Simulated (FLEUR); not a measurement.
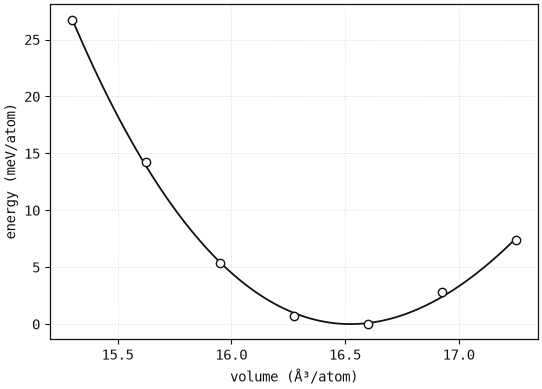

The picture above shows the energy against volume for Cu₂Se, space group Fm-3m (No. 225).

Structure:
```xyz
3
Lattice="0.0000 2.9010 2.9010 2.9010 0.0000 2.9010 2.9010 2.9010 0.0000" Properties=species:S:1:pos:R:3 pbc="T T T"
Se    0.0000    0.0000    0.0000
Cu    1.4505    1.4505    1.4505
Cu    4.3515    4.3515    4.3515
```

Calculation (FLEUR MaX-R8.1 (later development tree)): all-electron LAPW DFT, no spin polarisation; energies at scaled volumes of the given cell, shape and fractions fixed, counted from the fit's minimum, third-order Birch-Murnaghan fit. Level: PBE.

```csv
setting,value
k mesh,8×8×8
occupations,Fermi–Dirac
smearing width,0.05 eV
potentials,all electron
program settings,"basis FLAPW, kmax 4.04 1/bohr"
```

This calculation gives: equilibrium volume 16.52 Å³/atom and bulk modulus 81.8 GPa.

Now Se is replaced by S on all its sites, which gives Cu₂S in the same structure. Predict the effect.

The equilibrium volume falls from 16.52 to 14.47 Å³/atom (−12 %) and the bulk modulus rises from 81.8 to 97.2 GPa (+19 %).

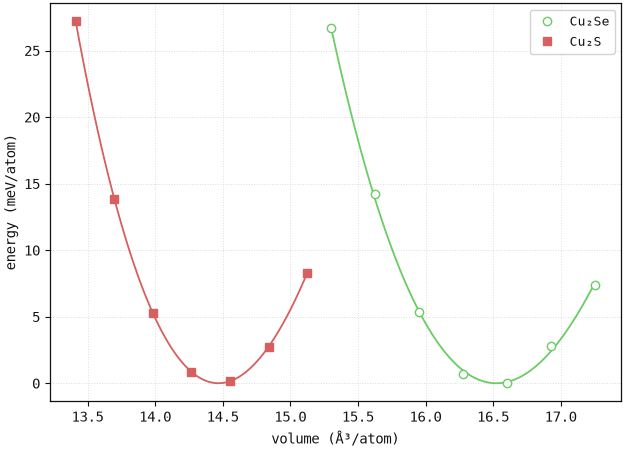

The two results together.

V0 and the bulk modulus come from third-order Birch–Murnaghan fits.
